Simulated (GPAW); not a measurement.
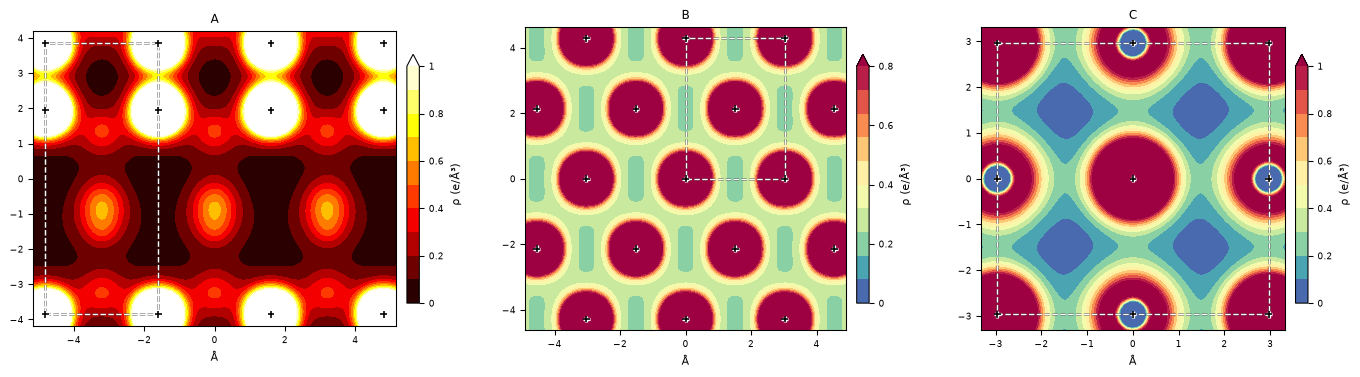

The valence pseudo-density of 3 systems, each on a plane through atoms (crosses mark nuclei in the plane).

Theory: GPAW, Kohn-Sham DFT of a periodic cell, PBEsol, PAW data sets made by gpaw-setup for the functional.

System 1: PbS, the (100) plane of the conventional cell. Space group Fm-3m.

```yaml
crystal:
  lattice:
    - [5.93150, 0.00000, 0.00000]
    - [0.00000, 5.93150, 0.00000]
    - [0.00000, 0.00000, 5.93150]
  atoms:
    - { symbol: Pb, position: [0.00000, 0.00000, 0.00000] }
    - { symbol: Pb, position: [0.50000, 0.50000, 0.00000] }
    - { symbol: Pb, position: [0.50000, 0.00000, 0.50000] }
    - { symbol: Pb, position: [0.00000, 0.50000, 0.50000] }
    - { symbol: S, position: [0.50000, 0.00000, 0.00000] }
    - { symbol: S, position: [0.00000, 0.50000, 0.00000] }
    - { symbol: S, position: [0.00000, 0.00000, 0.50000] }
    - { symbol: S, position: [0.50000, 0.50000, 0.50000] }
```

System 2: CoO, the (100) plane of the conventional cell. Space group R3m; a cell that goes back to a database of computed crystals (as listed there, or changed since), not necessarily the ambient phase; computed pressure about −7 GPa in this cell; spin-polarised.

```
Co O
1.0
     3.20444    0.00000    0.00000
    -1.60222    2.77513    0.00000
     0.00000    0.00000    7.69941
Co O
3 3
Direct
  0.66667 0.33333 0.33231
  0.33333 0.66667 0.66564
  0.00000 0.00000 0.99898
  0.66667 0.33333 0.08435
  0.33333 0.66667 0.41769
  0.00000 0.00000 0.75102
```

System 3: V, the (11̄0) plane of the conventional cell. Space group Im-3m; computed pressure about −11 GPa in this cell; spin-polarised.

```xyz
2
Lattice="3.0287 0.0000 0.0000 0.0000 3.0287 0.0000 0.0000 0.0000 3.0287" Properties=species:S:1:pos:R:3 pbc="T T T"
V     0.0000    0.0000    0.0000
V     1.5144    1.5144    1.5144
```

Match each panel to its system.

Answer. Panel A is system 2, CoO: the plane holds Co and O. Co–O (1.91 Å): ρ at the midpoint is about 0.72 e/Å³. Panel B is system 3, V: the plane holds V. V–V (2.62 Å): ρ is about 0.28 e/Å³ halfway. Panel C is system 1, PbS: the plane holds Pb and S. Pb–S (2.97 Å): ρ at the midpoint is about 0.22 e/Å³.

Run times: 3 timed runs behind this (PBEsol single point) took 23 s to 2.4 min of wall time each, on one thread of various Arm Neoverse processors. The hosts were shared, so the times are rough.
